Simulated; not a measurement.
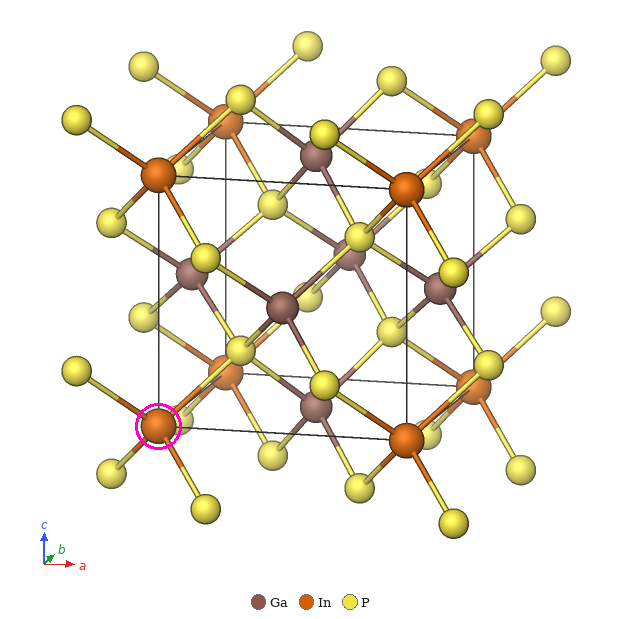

Structure drawing (ball-and-stick), viewed slightly off an axis. The parallelepiped is the conventional unit cell. The first bonded neighbours in the surrounding cells are also shown.

The composition is InGa$_{3}$P$_{4}$.

### How many neighbours does P have, and of what kind?

Each P has three Ga and one In in a tetrahedral arrangement.

### Describe the circled atom and its bonds.

It is the only indium atom in the cell, bonded to four P in a tetrahedral arrangement.

### How do the bonded atoms link up through the crystal?

The bonds build a three-dimensional framework.

Starting structure: a structure listed in the Materials Project, with elements exchanged, so it need not be a known form of the compound. The final geometry of a relaxation with DFT PBEsol, scalar-relativistic, plane waves, PAW is shown.

Timing: the PBEsol cell relaxation behind this (8 atoms in its input) needed 88 s (wall time) on one thread of Arm Neoverse V1, with a peak memory of 0.44 GiB. The host was shared, and the program was a development build.
